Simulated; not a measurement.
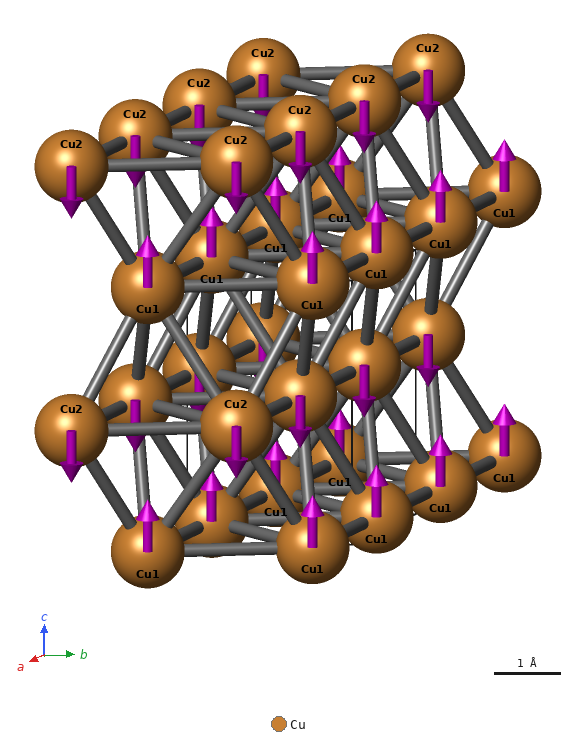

A symmetric starting cell of Cu. The purple arrows show how the atoms are displaced (without the part that the change of the cell carries along), magnified 5 times. Besides, the cell is strained by +8.2 % along c and +2.2 % across it (volume +13.0 %). A ball-and-stick model of the cell of the calculation, repeated 4 × 2 × 2 with one cell outlined, seen slightly off an axis.

The calculation used an electronic-structure code, DFT PBE, scalar-relativistic, plane waves, PAW. (plane-wave cutoff 420 eV; k-point mesh 18 × 18 × 8; occupations gaussian; smearing width 0.1 eV; no spin polarisation)

### Describe the displacements and the computed response.

Atoms are displaced by 0.16 Å relative to the cell: Cu1 0.16 Å along +c. No relaxation follows. The starting cell wasn't computed here and needn't be at equilibrium, so the pressure needn't be due to the change alone. The pressure is −1.6 GPa (not all of it need come from the change, since the unchanged cell can be under pressure at this level too). The principal stresses (compression positive) are −1.2 GPa along c and −1.8 GPa across it. The largest forces, 1.5 eV/Å, act on Cu1 and Cu2; on Cu1 it points along −c. The forces point straight back along the displacements (cosine −1.00). Near-neighbour distances before and after: Cu–Cu 2.529 → 2.418 to 2.955 Å. The space group (tolerance 0.01 Å) goes from P6_3/mmc (No. 194) to P-3m1 (No. 164).

The PBE single point behind this (2 atoms in its input) took 18 s (wall time) on one thread (processor not recorded). Launch command: `dft run input.yaml --threads 1 --pin off --max-ram 1331MiB --backend cpu --events-out ev --progress --plain --runs-dir out`. The program was a development build.
